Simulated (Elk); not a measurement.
## Energy of Pd along an even scaling of the cell

System: Pd (Fm-3m, 1 atom in the cell).
Method: Kohn-Sham DFT of a periodic cell, PBEsol, APW+lo converged, no spin polarisation (Elk 11.2.3 (patched build)).

The 7 runs differ only in the geometry, by an even scaling of the cell at fixed fractional positions. The structure derives from an entry of the Crystallography Open Database.

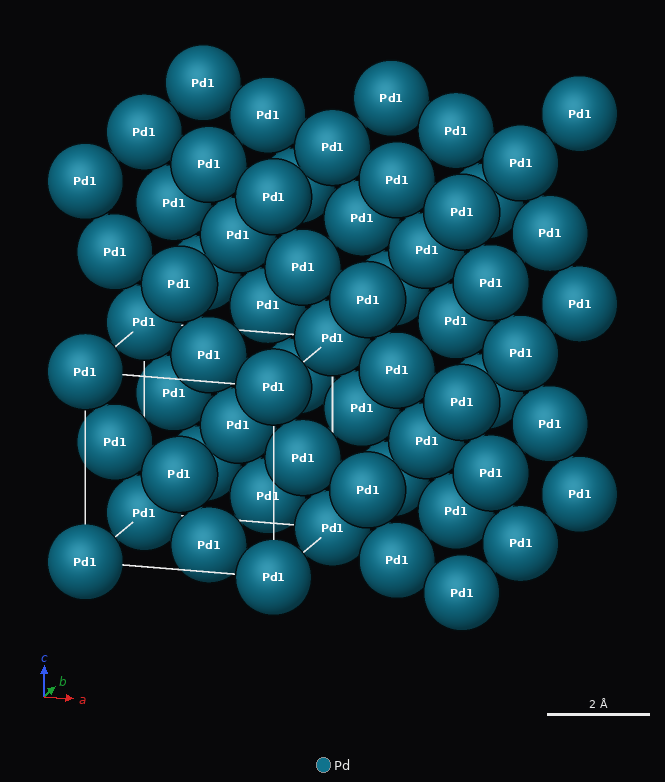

Figure 1. The structure of run 4 (spheres-only view of the cell 4 times as large as that of the calculation, set on its symmetry axes, repeated 2 × 2 × 2, seen slightly off an axis; atoms are numbered from 1 in the order of the input). An atom can appear more than once, as a periodic image.

**Input of run 4**
```
tasks
  0

xctype
  22

rgkmax
  10.0

gmaxvr
  20.0

lmaxapw
  10

lmaxo
  8

nrmtscf
  1.5

nxlo
  2

lorbcnd
  .true.

nempty
  8

epspot
  1e-06

epsengy
  1e-05

maxscl
  120

stype
  3

swidth
  0.001837466

tforce
  .true.

sppath
  './'

avec
  0.00000000000 3.67835190158 3.67835190158
  3.67835190158 0.00000000000 3.67835190158
  3.67835190158 3.67835190158 0.00000000000

atoms
  1
  'Pd.in'
  1
  0.0000000000 0.0000000000 0.0000000000   0.000 0.000 0.000

ngridk
  12 12 12
```

Command:
```bash
OMP_NUM_THREADS=2 elk
```

Run 2 has the same physical settings and fractional positions; its lattice vectors (Å) are:
```
   0.000000    1.920193    1.920193
   1.920193    0.000000    1.920193
   1.920193    1.920193    0.000000
```

**Results, with one run withheld**

| run | volume per atom (Å³) | free energy per atom, from the lowest run given (meV) |
| --- | --- | --- |
| 1 | 13.865 | 21.05 |
| 2 | 14.160 | ? |
| 3 | 14.455 | 0.00 |
| 4 | 14.750 | 1.90 |
| 5 | 15.045 | 10.81 |
| 6 | 15.340 | 25.65 |
| 7 | 15.635 | 45.84 |

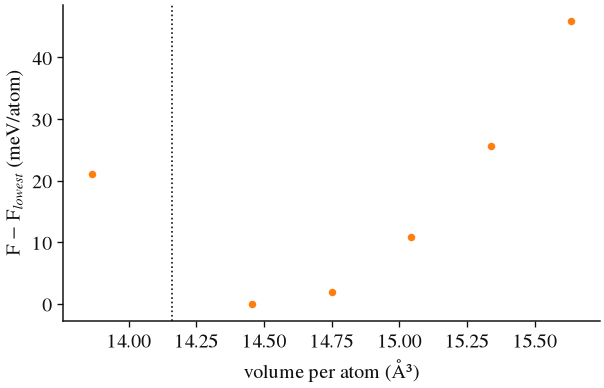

Figure 2. Free energy per atom of the runs given; the dotted line marks run 2.

Fit the runs given and predict run 2.

A cubic polynomial in V^(−2/3) (the Birch–Murnaghan form), fitted to the 6 runs given, misses them by at most 0.03 meV per atom. With x = V^(−2/3) − 0.16568 Å⁻², it reads F = 3.6396 − 3346.2 x + 7.1574e+05 x² + 3.6286e+06 x³ (meV per atom). At run 2 it gives 5.99 meV per atom, and the run itself gives 5.98. The fit has its minimum at 14.525 Å³ per atom, where V d²F/dV² gives 205 GPa: the bulk modulus at this level, since symmetry fixes the shape and the positions.

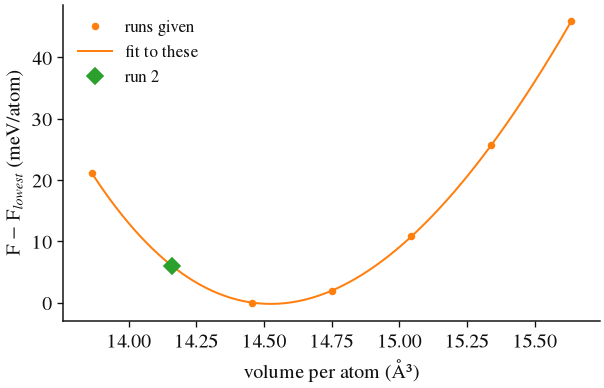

Figure 3. The fit and the withheld run.

**End of the output (run 2)**
```
[...]
 Madelung                    :     -6124.6390036750
 xc potential                :     -186.28605836440
 exchange                    :     -138.95010832909
 correlation                 :     -2.7886080909247
 electron entropic           :    -0.67560079661779E-03
 total energy                :     -5044.6167977867



Charges :
 core                        :    28.00000000
 valence                     :    18.00000000
 interstitial                :    1.240455486
 muffin-tins (core leakage)
  species : 1 (Pd)
   atom 1                    :    44.75954451     ( -0.2316552433E-05)
 total in muffin-tins        :    44.75954451
 total calculated charge     :    46.00033183
 total charge                :    46.00000000
 error                       :   0.3318300590E-03

┌──────────────────────────────┐
│ Self-consistent loop stopped │
└──────────────────────────────┘

Wrote STATE.OUT

Warning : forces can be off the total's slope at a low rgkmax or by a GGA

Forces :
 species :    1 (Pd)
  atom :    1
   Hellmann-Feynman          :     0.00000000    0.00000000    0.00000000
   IBS                       :    -0.00000000   -0.00000000   -0.00000000
   total force               :     0.00000000    0.00000000    0.00000000
   total magnitude           :     0.00000000
```

Warnings of the run: forces can be off the total's slope: 2 to 8 per cent in diamond at rgkmax 7 and under, 4e-4 Ha/bohr in iron by PBE: check them with a larger rgkmax.

Time and hardware: 7 timed runs behind this (PBEsol equation of state) needed 13 to 15 s of wall time each (median 14 s), on 2 threads of Arm Neoverse V2. The hosts were shared with other jobs, which can slow a run.
